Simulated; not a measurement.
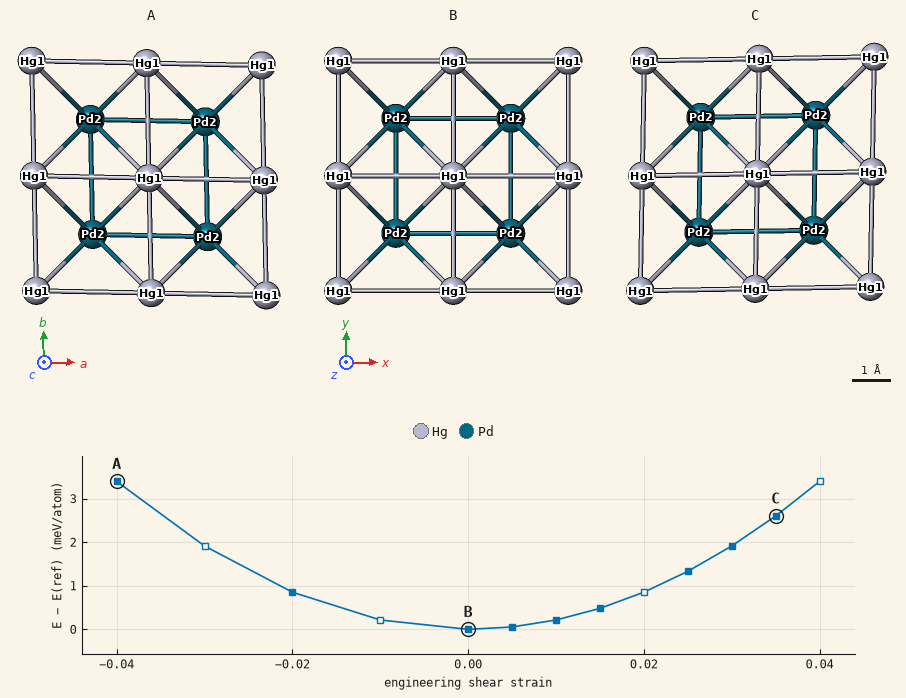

A scan of solid HgPd (P4/mmm): the cell is strained in shear in the xy plane, with the atoms kept at their fractional coordinates. x, y and z are the Cartesian axes of the input. The lettered frames are marked on the plot. Hollow markers are points alike by symmetry, not computed again. Style: ball-and-stick. Shown: the cell of the calculation, repeated 2 × 2 × 2 with one cell outlined, along the c axis.

Computed with DFT PBEsol, scalar-relativistic, plane waves, PAW. (plane-wave cutoff 420 eV; k-point mesh 16 × 16 × 14; occupations gaussian; smearing width 0.15 eV; no spin polarisation). Energies (free energies at the smearing named) are counted from the cell as listed in its source, which wasn't relaxed.

### Read off the main features of the energy profile.

Of the computed points the lowest is at the strain 0.00, 0.00 meV/atom. The end points stand at 3.40 meV/atom (−0.04) and 3.40 meV/atom (0.04). The curvature at zero strain, (1/V) d²E/dε², is about 41 GPa; it is C₆₆ with clamped ions. The distortion takes the space group from P4/mmm to Cmmm. At the strain −0.04 the cell of the drawing goes a 3.030 → 3.031 Å, b 3.030 → 3.031 Å, γ 90.0° → 92.3°.

Cost: 9 of the runs behind this (PBEsol single point; inputs of 2 atoms) needed 14 to 31 s of wall time each (median 23 s), on one thread of Arm Neoverse V1. Launch command: `dft run input.yaml --threads 1 --pin off --max-ram 2560MiB --backend cpu --events-out ev --progress --plain --runs-dir out`. The hosts were shared, and the program was a development build.
